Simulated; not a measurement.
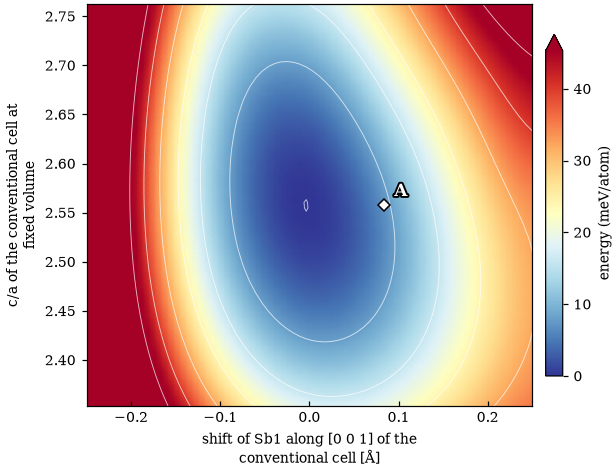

BiSb (R3m, No. 160; 2 atoms in the cell). The energy is mapped over a free internal coordinate and the cell. Coordinates scanned: (1) shift of Sb1 along [0 0 1] of the conventional cell, Cartesian (0 0 −1), its symmetry partners moved as symmetry demands (measured in the relaxed cell); (2) c/a of the conventional cell at fixed volume. Nothing is relaxed (all other coordinates fixed). The scan uses a 7 × 7 grid. Points are written as (first, second). All energies are given in meV/atom relative to the lowest grid point. The band gap closes in part of the range. The calculation used DFT LDA, scalar-relativistic, plane waves, PAW. Settings: cutoff 420 eV, k-mesh 9×9×9, gaussian smearing 0.03 eV, no spin polarisation.

Drawn: a smooth colour map with a few white contour lines, one colour for all values above the top of the scale, the point A. Between grid points the surface is interpolated.

Is A at rest? If not, where is it pushed?

A, at (0.083 Å, 2.558), is not a stationary point. The computed force is 147 meV/atom for each Å towards smaller values of the first coordinate and 34 meV/atom for each unit towards smaller values of the second coordinate.

Run time: the run behind this (2 atoms in its input) took 10 min (wall time) on one thread of Arm Neoverse V1. Command: `dft run input.yaml --threads 1 --pin off --max-ram 2048MiB --backend cpu --events-out ev --progress --plain --runs-dir out`. The host was shared with other jobs. The program was a development build.
